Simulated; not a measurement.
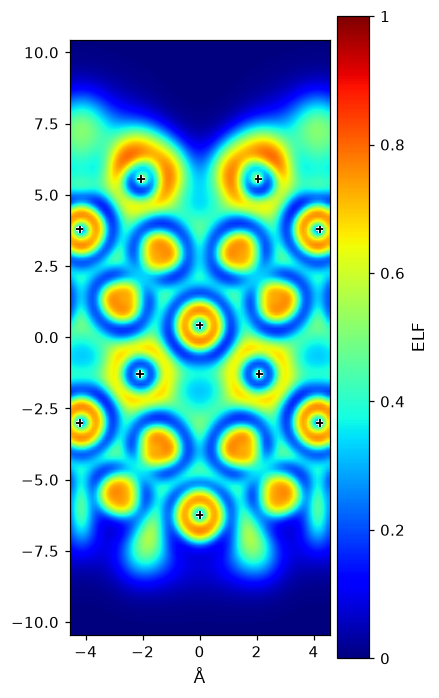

The electron localisation function on a plane through atoms (crosses mark nuclei in the plane).

Method: DFT PBEsol, scalar-relativistic, plane waves, PAW.

Candidates:
A. SiMo3 (slab), a = 4.86 Å, b = 6.88 Å, c = 27.89 Å, α = 90.00°, β = 90.00°, γ = 90.00°. Computed without spin polarisation.
B. SrMn2As2, a = 3.76 Å, b = 3.76 Å, c = 7.02 Å, α = 90.00°, β = 90.00°, γ = 120.00°. Space group P-3m1; a structure from a database of computed crystals, not necessarily the ambient phase; changed on purpose from its base cell (volume × 0.88, shape and atoms relaxed); computed pressure about 12 GPa in this cell; spin-polarised.

Which candidate gave the map?

Candidate A: SiMo3 on the (110) plane of the calculation cell, a cut from vacuum to vacuum, which holds Mo and Si.

Wall-clock times: PBEsol fixed-volume relaxation (5 atoms), 2.3 min on 2 threads; PBEsol relaxation (32 atoms), 13 min on 4 threads. They ran on Arm Neoverse V2. Each time covers all that its run computed. The hosts were shared, and the program was a development build.
